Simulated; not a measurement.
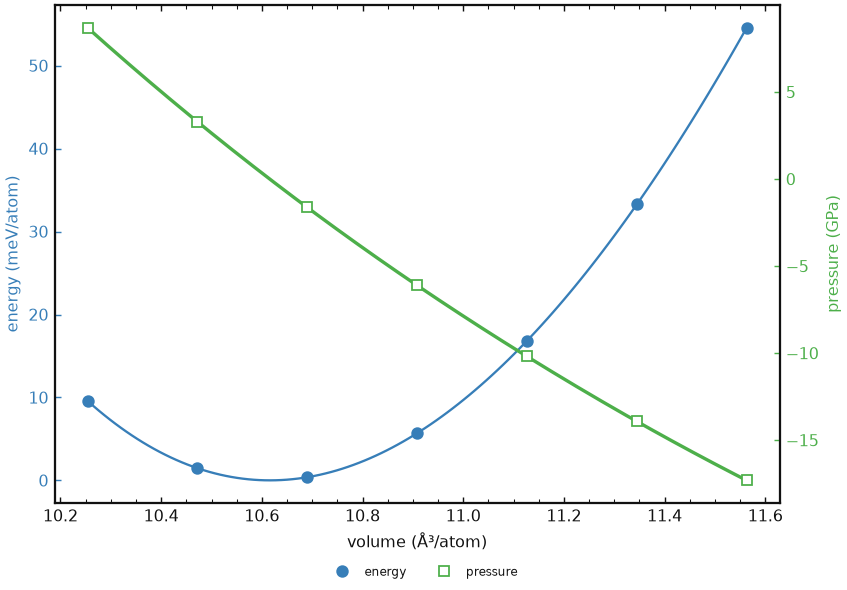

Plotted: energy and pressure against volume for C, space group R-3m (No. 166).

Cell as given: a = 8.404 Å, b = 8.404 Å, c = 8.404 Å, α = 16.88°, β = 16.88°, γ = 16.88°; 4 atoms.

How it was computed, with an electronic-structure code: all-electron LAPW DFT, no spin polarisation; energies at scaled volumes of the given cell, shape and fractions fixed, counted from the fit's minimum, third-order Birch-Murnaghan fit. Level: LDA.

```csv
setting,value
k mesh,12×12×12
occupations,Fermi–Dirac
smearing width,0.05 eV
potentials,"all electron LAPW, scalar relativistic"
program settings,basis error eV/atom 0.002
```

Give the fitted equation-of-state parameters.

Answer. A third-order Birch–Murnaghan fit gives V0 = 10.62 Å³/atom, B0 = 236 GPa and B′ = 3.5.

How does the pressure vary with volume?

Answer. It falls from 8.69 GPa at volume 10.25 Å³/atom to −17.31 GPa at 11.56 Å³/atom, and changes sign near 10.62 Å³/atom.

Note: the atomic fractions, and in a volume scan the shape, are frozen while scaling, which makes layered, chain and framework solids too stiff.

Run time: a run of the LDA equation of state behind this (4 atoms in its input) needed 2.6 min of wall time on 2 threads of Intel Xeon Platinum 8488C (Sapphire Rapids). The host was shared with other jobs. The program was a development build.
